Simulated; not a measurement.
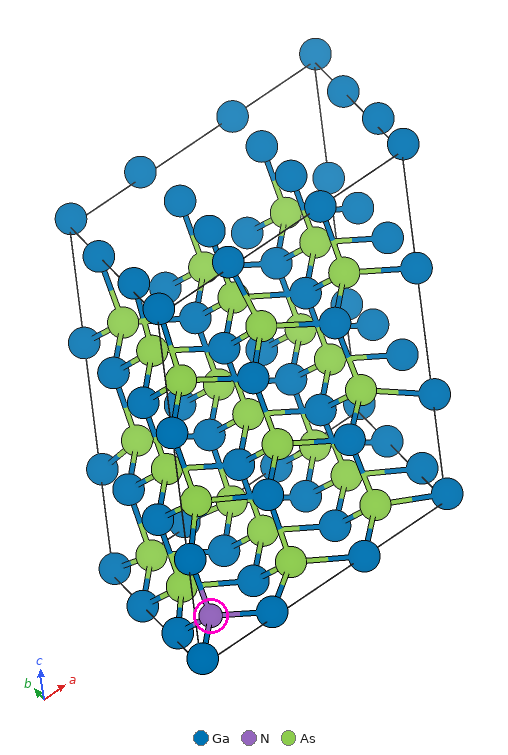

View slightly off an axis, drawn as a ball-and-stick model. The lines enclose the simulation cell; boundary atoms appear with their images.

The composition is Ga27As26N.

**Describe the environment of the As atoms.**

Each As has four Ga in a tetrahedral arrangement.

**One atom is circled. What is it, and what surrounds it?**

It is the only nitrogen atom in the cell, bonded to four Ga in a tetrahedral arrangement.

**Describe the connectivity.**

The bonds build a three-dimensional framework.

The starting point was a structure as deposited in the Crystallography Open Database, repeated into a supercell with a point defect put in. The atoms were relaxed in a fixed cell with the program, DFT, PBE, plane-wave PAW, scalar-relativistic.

A run of the calculation behind this (54 atoms in its input) took 5.4 min of wall time on 4 threads of Arm Neoverse V1, with a peak memory of 5.8 GiB. The host was shared, so the time is rough. The program was a development build.
